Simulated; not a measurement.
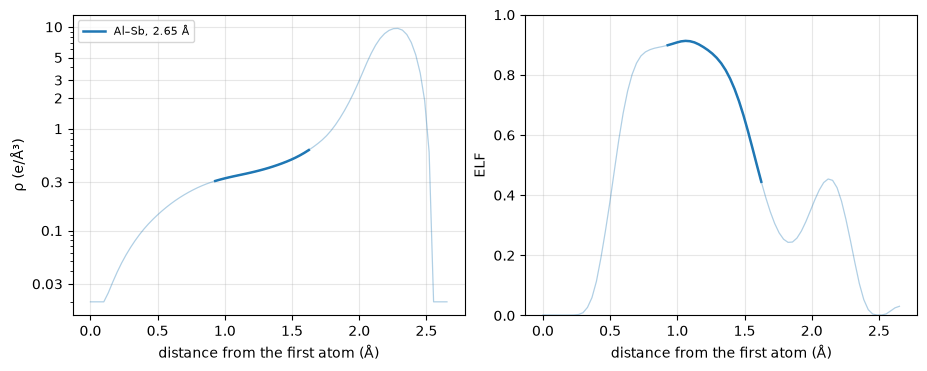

Figure. AlSb. Valence pseudo-density and ELF along straight lines between neighbouring atoms. Thin, pale parts lie inside the atomic spheres.

Space group F-43m.

Computed with an electronic-structure code Kohn-Sham DFT of a periodic cell, PBEsol, PseudoDojo PBEsol.

The density is the valence pseudo-density of a pseudopotential calculation; it isn't the true density close to the nuclei.

Q: What kind of bonding do the profiles show?

A: Al–Sb (2.65 Å): ρ is about 0.41 e/Å³ halfway; the ELF peaks at about 0.90 between the atoms (localised, covalent bonding).

Timing: the PBEsol band structure behind this (2 atoms in its input) took 35 s of wall time on 2 threads of Arm Neoverse N1, with a peak memory of 0.55 GiB. The host was shared, so the time is rough. The program was a development build.
